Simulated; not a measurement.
**Run report: Al, geometry relaxation (part 2 of 2)**

Al (P1, 4 atoms in the cell); DFT r2SCAN, scalar-relativistic, plane waves, PAW, no spin polarisation; cutoff 500 eV, 10×10×10 k-mesh, Gaussian smearing of 0.15 eV. The structure derives from a Materials Project entry. It belongs to a series of runs on one base structure; here: all atoms moved at random, sigma 0.15 A a component; relaxed back.

Geometry of the input (Å; fractional positions):
```
0.0000  -3.1887  3.1887
3.1887  -3.1887  0.0000
3.1887  0.0000  3.1887
Al -0.0134  0.0068  -0.0155
Al 0.1944  0.2549  0.2658
Al 0.5365  0.5740  0.4468
Al 0.7824  0.6644  0.8030
```

**Output, continued**
```
SCF iter   1: F=—  HF=-2161.635056 eV  |F-HF|=—  |Δ(HF+E_count)|=         —  Δρ=1.44e-4  dr2=1.35e-6  dr2_τ=3.36e-6  ethr=5.21e-8  ⟨swp⟩=2.9  Hψ=53818  notcnv=0
preconditioner: auto → Kerker (q_TF=auto, 2.066 Å⁻¹)  [metal: Δε(μ)=0.006 eV  Ē_g=7.517 eV  σ=0.150 eV  W_gap=0.02  n_scr=10 (ndim 8)  ℏωp=16.1 eV  f_vac=0.000  D(μ)=1.77/eV (n_scr^D=14)]
SCF iter   2: F=—  HF=-2161.635078 eV  |F-HF|=—  |Δ(HF+E_count)|=   2.17e-5  Δρ=7.72e-5  dr2=4.13e-7  dr2_τ=1.30e-7  ethr=1.13e-8  ⟨swp⟩=2.0  Hψ=8106  notcnv=0
SCF iter   3: F=—  HF=-2161.635085 eV  |F-HF|=—  |Δ(HF+E_count)|=   7.13e-6  Δρ=2.73e-6  dr2=2.46e-9  dr2_τ=3.92e-10  ethr=3.44e-9  ⟨swp⟩=2.0  Hψ=8146  notcnv=0
SCF iter   4: F=—  HF=-2161.635085 eV  |F-HF|=—  |Δ(HF+E_count)|=   1.12e-8  Δρ=1.06e-6  dr2=4.44e-10  dr2_τ=9.63e-12  ethr=1.33e-12  ⟨swp⟩=6.3  Hψ=23508  notcnv=0
SCF iter   5: F=-2161.635085 eV  HF=-2161.635085 eV  |F-HF|=1.36e-12  |Δ(HF+E_count)|=  4.46e-10  Δρ=1.20e-7  dr2=8.09e-12  dr2_τ=1.41e-13  ethr=1.33e-12  ⟨swp⟩=5.2  Hψ=19662  notcnv=0
SCF 9 converged in 5 iterations: F = -2161.635085 eV  dr2 = 8.09e-12
  greatest PAW one-centre occupation: 0.437 electrons in one spin orbital (limit 2), on the Al atom at site 3 (counted from 0), in its partial waves of l = 0
relax step   9: F+E_penalty+E_count = -2161.63508470 eV  Δ(F+E_penalty+E_count) = -4.897e-3 eV  max|allowed force component| = 8.984e-4 eV/Å  Δτ_max = 0.0000 Å  P = +0.105 GPa  Ω = 63.677 Å³  stress off target by 3.76e-1 GPa  SCF on the basis re-selected at this cell (its energy is not comparable with the rows above)  (5 SCF iters)
basis re-selected at this cell: Δ(F+E_penalty+E_count) = -4.897e-3 eV, ΔP = +0.096 GPa vs the last step (what re-selecting the basis moved, of the pressure what is left beyond the Pulay correction that the steps carried, after the strain that the cell walked since its last selection, with what the two solves' SCF thresholds leave and, on support functions, any second-order correction that the steps lacked; it is no measure of the basis error at this ecutwfc). The dense FFT grid was sized anew with the basis: this SCF ran on 30×36×36 points, the steps before it on 36×36×36, so part of this shift can come from that change (see relax.cell in the input reference). This SCF's stress stands 3.76e-1 GPa from its target on what of the cell is left free (relax.cell.stress_tol is 1.00e-1 GPa) and its largest allowed force component is 8.98e-4 eV/Å (relax.f_tol is 1.00e-2 eV/Å): not within both, so this SCF does not close the relaxation
Crystal: 4 atoms, lattice volume = 63.751 Å³
Basis set: ecut = 500 eV, 1623 PW (Γ), exchange–correlation on 120×144×144 points (64 copies of the dense FFT grid, shifted against one another)
iter 1 solved again at ethr=1.57e-8 eV; its pass at ethr=3.10e-3 eV (dr2=1.88e-6 eV) is discarded
SCF iter   1: F=—  HF=-2161.635390 eV  |F-HF|=—  |Δ(HF+E_count)|=         —  Δρ=6.79e-5  dr2=2.27e-6  dr2_τ=6.04e-7  ethr=1.57e-8  ⟨swp⟩=2.2  Hψ=37540  notcnv=0
preconditioner: auto → Kerker (q_TF=auto, 2.065 Å⁻¹)  [metal: Δε(μ)=0.000 eV  Ē_g=7.508 eV  σ=0.150 eV  W_gap=0.00  n_scr=10 (ndim 8)  ℏωp=16.1 eV  f_vac=0.000  D(μ)=1.79/eV (n_scr^D=14)]
SCF iter   2: F=—  HF=-2161.635390 eV  |F-HF|=—  |Δ(HF+E_count)|=   2.20e-7  Δρ=4.47e-5  dr2=1.05e-6  dr2_τ=4.56e-9  ethr=1.57e-8  ⟨swp⟩=2.2  Hψ=8159  notcnv=0
SCF iter   3: F=-2161.635390 eV  HF=-2161.635390 eV  |F-HF|=4.08e-9  |Δ(HF+E_count)|=   8.91e-8  Δρ=3.21e-6  dr2=5.81e-9  dr2_τ=2.77e-10  ethr=2.95e-9  ⟨swp⟩=6.1  Hψ=27464  notcnv=0
SCF 10 converged in 3 iterations: F = -2161.635390 eV  dr2 = 5.81e-9
relax step  10: F+E_penalty+E_count = -2161.63539015 eV  Δ(F+E_penalty+E_count) = -3.054e-4 eV  max|allowed force component| = 4.862e-4 eV/Å  Δτ_max = 0.0002 Å  P = -0.010 GPa  Ω = 63.751 Å³  energy of the carried Pulay correction = -1.732e-6 eV  (3 SCF iters, dr2 threshold 3.54e-7 eV, accepted)
iter 1 solved again at ethr=3.78e-8 eV; its pass at ethr=3.10e-3 eV (dr2=4.54e-6 eV) is discarded
SCF iter   1: F=—  HF=-2161.635392 eV  |F-HF|=—  |Δ(HF+E_count)|=         —  Δρ=3.24e-6  dr2=5.86e-9  dr2_τ=3.32e-10  ethr=3.78e-8  ⟨swp⟩=2.9  Hψ=54138  notcnv=0
SCF iter   2: F=—  HF=-2161.635392 eV  |F-HF|=—  |Δ(HF+E_count)|=   1.04e-7  Δρ=2.11e-6  dr2=2.58e-9  dr2_τ=2.99e-11  ethr=4.88e-11  ⟨swp⟩=2.2  Hψ=8015  notcnv=0
SCF iter   3: F=-2161.635392 eV  HF=-2161.635392 eV  |F-HF|=5.91e-12  |Δ(HF+E_count)|=  8.11e-10  Δρ=1.65e-7  dr2=1.48e-11  dr2_τ=5.20e-13  ethr=1.33e-12  ⟨swp⟩=4.3  Hψ=25086  notcnv=0
SCF 11 converged in 3 iterations: F = -2161.635392 eV  dr2 = 1.48e-11
relax step  11: F+E_penalty+E_count = -2161.63539185 eV  Δ(F+E_penalty+E_count) = -1.698e-6 eV  max|allowed force component| = 4.858e-4 eV/Å  Δτ_max = 0.0000 Å  P = -0.010 GPa  Ω = 63.751 Å³  stress off target by 3.49e-2 GPa  SCF on the basis re-selected at this cell (its energy is not comparable with the rows above)  (3 SCF iters)
```

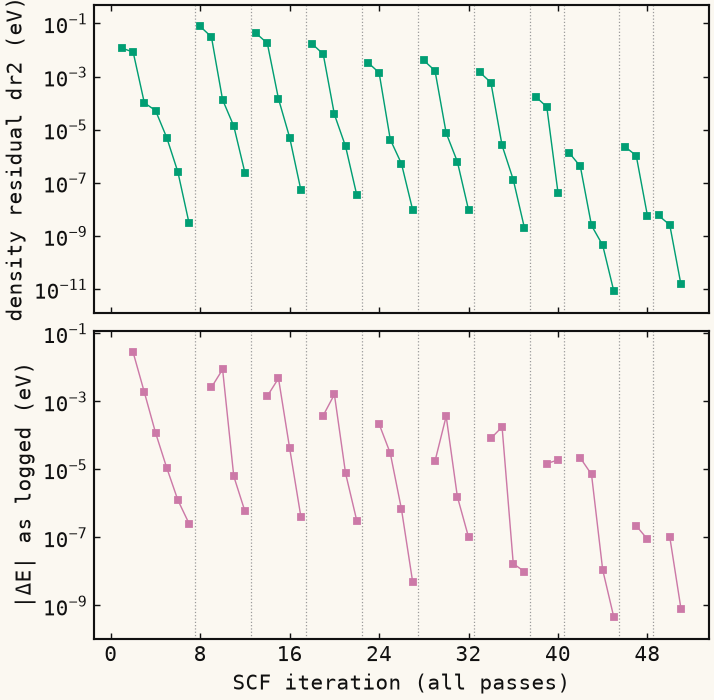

*Convergence of the self-consistent field: density residual dr2 and size of the energy change against the SCF iteration. The dotted lines part the SCF passes of the relaxation: geometry steps, rejected trials and re-solves on a re-selected basis.*

The 11 passes take 3 to 7 iterations each, 51 in all.

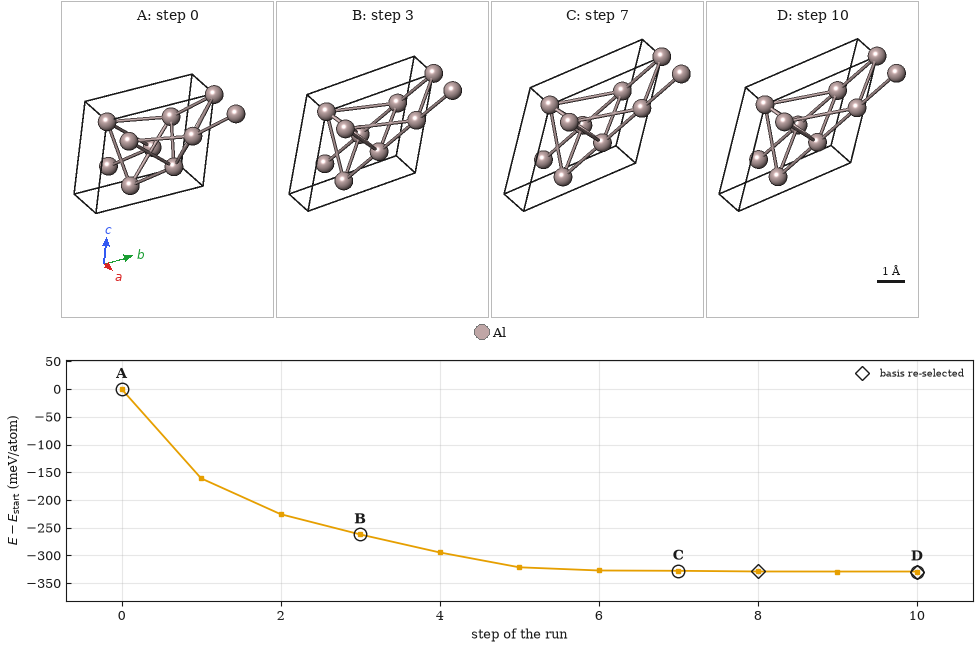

*Frames of the relaxation (ball-and-stick view of the cell of the calculation, repeated 2 × 1 × 1, seen slightly off an axis) above the curves, on which the letters mark them (the first geometry is step 0 here and step 1 in the log).*

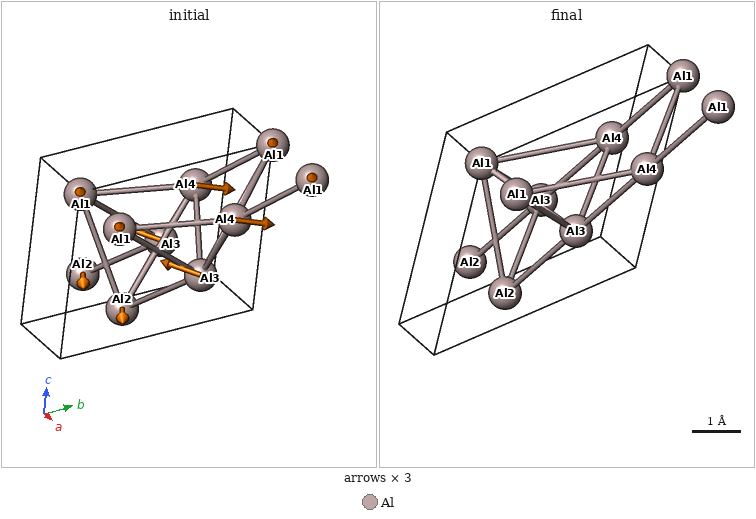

*Before (left) and after (right) the relaxation, at one scale (ball-and-stick view of the cell of the calculation, repeated 2 × 1 × 1, seen slightly off an axis). The orange arrows give the displacements (without the part carried along by the change of the cell), magnified 3 times.*

The atom that moves furthest relative to the cell is Al3 (0.33 Å). The drawn cell changes as follows: a 4.510 → 4.018 Å (−10.9 %), b = c 4.510 → 4.866 Å (+7.9 %), α 60.0° → 48.7°, β 60.0° → 65.6°, γ 60.0° → 65.6°; the volume changes by −1.7 %. Distances before and after: Al2–Al4 3.045 → 3.951 Å, Al1–Al3 3.117 → 3.951 Å, Al3–Al4 3.358 → 2.817 Å, Al1–Al4 2.431 → 2.817 Å. The space group (tolerance 0.01 Å) goes from P1 (No. 1) to I4/mmm (No. 139). After 8 geometry steps the energy has fallen by 329 meV per atom. The largest force component goes from 2.1 to 0.00049 eV/Å. Pressure: 7.52 GPa at the start and −0.01 GPa at the end. The energy change given includes the shifts at the re-selections in mid-walk, which come without any move. A last SCF at the same geometry on a re-selected plane-wave basis shifts the energy by next to nothing (0.0 meV per atom). (Atoms are counted from 1 in the order of the input.)

```
basis re-selected at this cell: Δ(F+E_penalty+E_count) = -1.698e-6 eV, ΔP = +0.000 GPa vs the last step (what re-selecting the basis moved, of the pressure what is left beyond the Pulay correction that the steps carried, after the strain that the cell walked since its last selection, with what the two solves' SCF thresholds leave and, on support functions, any second-order correction that the steps lacked; it is no measure of the basis error at this ecutwfc). This SCF's stress stands 3.49e-2 GPa from its target on what of the cell is left free (relax.cell.stress_tol is 1.00e-1 GPa) and its largest allowed force component is 4.86e-4 eV/Å (relax.f_tol is 1.00e-2 eV/Å): within both
SCF converged after 3 iterations
Free energy (F): -2161.635392 eV
Harris-Foulkes:  -2161.635392 eV  (|F-HF|=5.91e-12)
Internal energy: -2161.615216 eV  (E = F + TS)
E sigma→0 (E₀):  -2161.625304 eV
Entropy (-TS):   -0.020176 eV (-5.044 meV/atom)
Fermi energy:    8.330085 eV
--- Per-component energies (eV) ---
  E_band       = 42.309320
  E_kinetic    = 94.059522
  E_local      = 43.178968  (includes V_loc(G=0)·N_el)
  E_nonlocal   = 38.462314
  E_hartree    = 0.496004
  E_xc         = -147.631594
  E_vxc        = -125.643570  (∫ρ·V_xc dr)
  E_paw        = -1892.463829  (= ΣΔE_a)
  E_vpaw       = -13.650539  (= ΣTr[D̂ρ^β])
  E_aug_tail   = -0.000003  (compensation charges beyond the density's cutoff)
  E_vtau       = 4.910619  (kinetic-family band-sum trace: ∫τ·v_τ [+ j·A + Jᵃ·Aᵃ] dr)
  E_ewald      = -297.476167
  E_core_change = -0.240432  (= ΣΔE_core)
  E_smearing   = -0.020176  (= −TS)
  E_closure    = -0.000000  (closes the sum)
  Σ components = -2161.635392   (vs F -2161.635392, Δ=0.00e0)
--- Forces (eV/Å), atoms counted from 1 ---
  atom   1  Al     0.00005718     0.00004083     0.00013622
  atom   2  Al    -0.00030769     0.00000979     0.00025518
  atom   3  Al     0.00048583     0.00014508     0.00003238
  atom   4  Al    -0.00023532    -0.00019571    -0.00042378
  max |Σ_I F_I| component: 2.12e-9 eV/Å
--- Stress (GPa, compression-positive) ---
        0.032047      -0.006524       0.000585
       -0.006524      -0.031494      -0.003872
        0.000585      -0.003872      -0.029783
  P = ⅓ Tr σ = -0.0097 GPa (-0.097 kbar)
--- Band table (eV; the first three rows and the last of 504) ---
  k-point 0: bands = ["-3.7475", "5.2707", "6.9104", "7.3047", "7.3050", "7.3120", "7.3123", "8.2381", "8.2381", "9.9959"]
  k-point 1: bands = ["-3.6250", "4.9432", "5.7467", "6.6412", "6.9553", "7.4584", "7.8801", "8.6044", "9.0864", "10.5745"]
  k-point 2: bands = ["-3.2582", "3.8619", "4.4621", "5.7178", "6.8312", "8.5880", "8.6041", "8.6814", "10.2022", "10.8216"]
  k-point 503: bands = ["-0.7185", "-0.7185", "4.1011", "4.1011", "7.8157", "7.8159", "9.5775", "9.5776", "12.4496", "12.4497"]
--- Relaxed structure (9 steps of the walk, 9 accepted, 2 SCFs on fresh bases) ---
  F+E_penalty+E_count = -2161.63539185 eV   max|allowed force component| = 4.858e-4 eV/Å   (the final SCF, on the basis selected at the relaxed cell)
  cell:  # Å, volume = 63.7515 Å³
    - [-0.00019463191518243346, -2.8410880858439524, 2.841035382803263]
    - [3.950800072749229, -2.8402365655388424, 0.0006568883899275014]
    - [3.950962684981994, -0.0004942761571630166, 2.840346474730918]
  atoms:
    - { symbol: Al, position: [-3.945928254440941e-6, 8.157318904446961e-6, -4.416404049169523e-6] }
    - { symbol: Al, position: [0.24999072432483402, 0.25000735900947274, 0.249999723597666] }
    - { symbol: Al, position: [0.500010089213712, 0.49999890569826533, 0.4999863139780467] }
    - { symbol: Al, position: [0.7500031323897088, 0.7499855779733583, 0.7500183787283363] }
```

**Trajectory as extended XYZ (Å, eV, eV/Å), 11 frames, from step=1 to step=11**
```
4
Lattice="0.0000 -3.1887 3.1887 3.1887 -3.1887 0.0000 3.1887 0.0000 3.1887" Properties=species:S:1:pos:R:3:forces:R:3 step=1 energy=-2160.31982 pressure_GPa=7.52
Al   -0.0280    0.0210   -0.0921   -0.6172   0.9490   0.9994
Al    1.6601   -1.4326    1.4673   -0.5256  -1.3763   0.3888
Al    3.2550   -3.5412    3.1356    1.2256   2.0868   0.1392
Al    4.6790   -4.6135    5.0554   -0.0828  -1.6594  -1.5274
4
Lattice="0.0549 -3.0716 3.1807 3.2801 -3.1170 0.0094 3.2360 -0.0535 3.1820" Properties=species:S:1:pos:R:3:forces:R:3 step=2 energy=-2160.96358 pressure_GPa=4.77
Al   -0.0215    0.0292   -0.0188   -0.1158   0.1575   0.3077
Al    1.6763   -1.5232    1.4975   -0.1773  -0.3975   0.3141
Al    3.3623   -3.2758    3.1366    0.0477   0.8015   0.2338
Al    4.8393   -4.5935    4.9429    0.2455  -0.5615  -0.8557
4
Lattice="0.0224 -3.0099 3.1329 3.4017 -3.0147 0.0177 3.3913 -0.0281 3.1272" Properties=species:S:1:pos:R:3:forces:R:3 step=3 energy=-2161.22206 pressure_GPa=2.20
Al    0.0045    0.0000   -0.0132   -0.0503   0.0708   0.1242
Al    1.7158   -1.4967    1.5371   -0.0773  -0.1547   0.1262
Al    3.4070   -3.0700    3.1296    0.0602   0.3114   0.0873
Al    5.0958   -4.5123    4.7631    0.0674  -0.2275  -0.3376
4
Lattice="-0.0000 -2.9604 3.0763 3.5308 -2.9352 0.0252 3.5479 -0.0080 3.0682" Properties=species:S:1:pos:R:3:forces:R:3 step=4 energy=-2161.36792 pressure_GPa=1.22
Al    0.0149   -0.0138   -0.0111   -0.0098   0.0923   0.0607
Al    1.7693   -1.4669    1.5440   -0.0805  -0.0629  -0.0065
Al    3.4967   -2.9429    3.0966    0.3452  -0.0717  -0.0846
Al    5.3371   -4.4319    4.6248   -0.2549   0.0422   0.0304
4
Lattice="-0.0132 -2.8992 3.0085 3.6735 -2.8664 0.0196 3.7022 0.0091 3.0044" Properties=species:S:1:pos:R:3:forces:R:3 step=5 energy=-2161.49779 pressure_GPa=0.64
Al    0.0133   -0.0144   -0.0090    0.0099   0.1078   0.0461
Al    1.8353   -1.4318    1.5224   -0.0614  -0.0523  -0.0795
Al    3.6376   -2.8595    3.0333    0.3896  -0.1812  -0.1300
Al    5.5575   -4.3291    4.5020   -0.3381   0.1257   0.1633
4
Lattice="-0.0266 -2.8584 2.9189 3.8194 -2.8252 0.0065 3.8526 0.0267 2.9190" Properties=species:S:1:pos:R:3:forces:R:3 step=6 energy=-2161.60487 pressure_GPa=-0.28
Al    0.0011   -0.0043   -0.0045    0.0166   0.0334   0.0350
Al    1.9078   -1.4066    1.4725   -0.0006  -0.0601  -0.0816
Al    3.8135   -2.8251    2.9341    0.0849  -0.0380  -0.0791
Al    5.7457   -4.2492    4.3646   -0.1009   0.0647   0.1257
4
Lattice="-0.0116 -2.8429 2.8661 3.9046 -2.8302 0.0011 3.9166 0.0109 2.8653" Properties=species:S:1:pos:R:3:forces:R:3 step=7 energy=-2161.62793 pressure_GPa=-0.09
Al    0.0005    0.0003    0.0001   -0.0017  -0.0012   0.0001
Al    1.9516   -1.4157    1.4333    0.0035   0.0000  -0.0022
Al    3.9038   -2.8308    2.8669    0.0069  -0.0017  -0.0037
Al    5.8584   -4.2471    4.2985   -0.0087   0.0029   0.0058
4
Lattice="0.0003 -2.8449 2.8437 3.9378 -2.8447 0.0006 3.9373 -0.0011 2.8429" Properties=species:S:1:pos:R:3:forces:R:3 step=8 energy=-2161.63019 pressure_GPa=0.01
Al    0.0000    0.0000   -0.0001    0.0004   0.0000   0.0009
Al    1.9689   -1.4226    1.4219   -0.0005  -0.0004  -0.0006
Al    3.9377   -2.8454    2.8436    0.0008   0.0004  -0.0005
Al    5.9067   -4.2681    4.2654   -0.0006   0.0001   0.0002
4
Lattice="0.0003 -2.8449 2.8437 3.9378 -2.8447 0.0006 3.9373 -0.0011 2.8429" Properties=species:S:1:pos:R:3:forces:R:3 step=9 energy=-2161.63508 pressure_GPa=0.11
Al    0.0000    0.0000   -0.0001    0.0004   0.0000   0.0009
Al    1.9689   -1.4226    1.4219   -0.0005  -0.0004  -0.0006
Al    3.9377   -2.8454    2.8436    0.0008   0.0004  -0.0005
Al    5.9067   -4.2681    4.2654   -0.0007   0.0001   0.0002
4
Lattice="-0.0002 -2.8411 2.8410 3.9508 -2.8402 0.0007 3.9510 -0.0005 2.8403" Properties=species:S:1:pos:R:3:forces:R:3 step=10 energy=-2161.63539 pressure_GPa=-0.01
Al    0.0000    0.0000    0.0000    0.0001   0.0000   0.0001
Al    1.9754   -1.4204    1.4205   -0.0003   0.0000   0.0003
Al    3.9507   -2.8409    2.8410    0.0005   0.0001   0.0000
Al    5.9262   -4.2613    4.2616   -0.0002  -0.0002  -0.0004
4
Lattice="-0.0002 -2.8411 2.8410 3.9508 -2.8402 0.0007 3.9510 -0.0005 2.8403" Properties=species:S:1:pos:R:3:forces:R:3 step=11 energy=-2161.63539 pressure_GPa=-0.01
Al    0.0000    0.0000    0.0000    0.0001   0.0000   0.0001
Al    1.9754   -1.4204    1.4205   -0.0003   0.0000   0.0003
Al    3.9507   -2.8409    2.8410    0.0005   0.0001   0.0000
Al    5.9262   -4.2613    4.2616   -0.0002  -0.0002  -0.0004
```

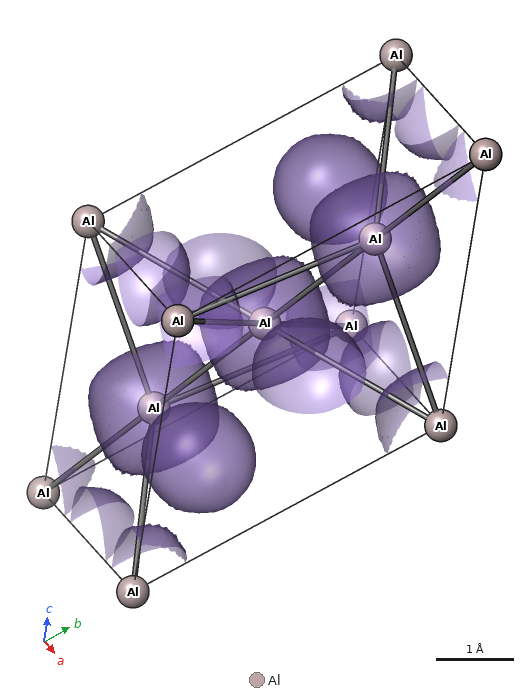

*Isosurface of the electron localisation function at 0.45 (purple), seen slightly off an axis. Core shells and regions of very low density are left out. Sticks mark near contacts. The outline is the calculation cell.*

Values along some short contacts: Al–Al (2.82 Å): the ELF peaks at about 0.65 between the atoms. The fields are those of the smooth PAW valence density.

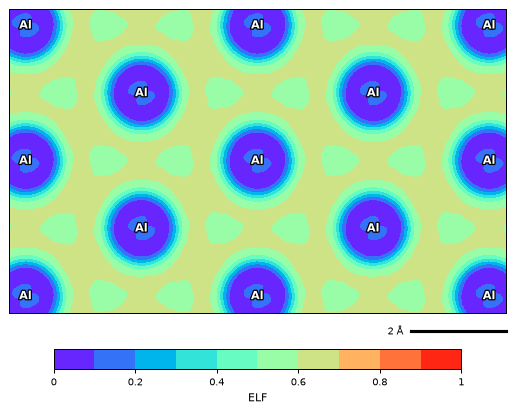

*ELF on the (11̄0) plane of the calculation cell.*

Al–Al (2.82 Å): the ELF peaks at about 0.65 between the atoms.

**Results in brief**

| quantity | value |
| --- | --- |
| outcome | converged |
| space group (tolerance 0.01 Å) | P1 (1) → I4/mmm (139) |
| electrons treated | 12 |
| free energy | −2161.6354 eV |
| Fermi energy | 8.330 eV |
| gap on the k-point mesh | none (metallic) |
| pressure | −0.01 GPa |
| final volume | 63.75 Å³ |
| largest force (length of the vector) at the end | 0.001 eV/Å |
| final cell | a = 4.018 Å, b = 4.866 Å, c = 4.866 Å, α = 48.74°, β = 65.62°, γ = 65.62° |
| wall time | 12 min |
| peak memory | 1.1 GiB |

Hardware: one thread of virtual AMD Turin (Zen 5). The host was shared, and the program was a development build.
